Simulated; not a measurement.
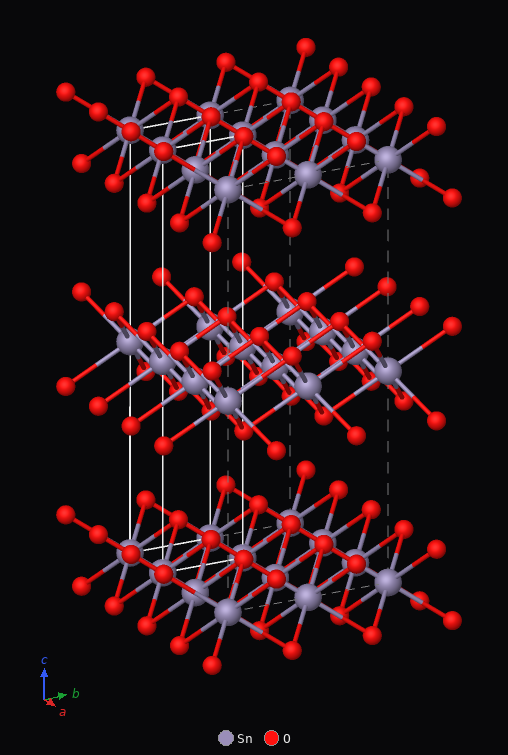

Drawn in the ball-and-stick manner and seen slightly off an axis. Solid lines give the conventional unit cell, repeated here 3×2×1 times. Some atoms of the next cells are drawn as well.

Describe the arrangement of the atoms.

It has the composition SnO$_{2}$. Space group: P6_3/mmc (No. 194). Lattice: primitive hexagonal. Counting shared atoms by their share gives 2 Sn, 4 O, or 6 atoms. Sn is linked to six O in an octahedral arrangement. O is coordinated by three Sn in a trigonal pyramidal arrangement. The contacts within bonding distance build SnO2 layers parallel to (001).

The structure was taken from a structure listed in the Materials Project. The cell was then strained or its atoms displaced on purpose. It went into a calculation with the program.

At this level of theory the cell isn't at rest (stretched, at -9 GPa and forces up to 1.8 eV/Å), so its distances can differ from those at equilibrium, the more so the softer the solid.

The PBE+D3(BJ) single point behind this (6 atoms in its input) needed 9.1 s of wall time on one thread of Arm Neoverse V1, with a peak memory of 0.42 GiB. The host was shared, so the time is rough. The program was a development build.
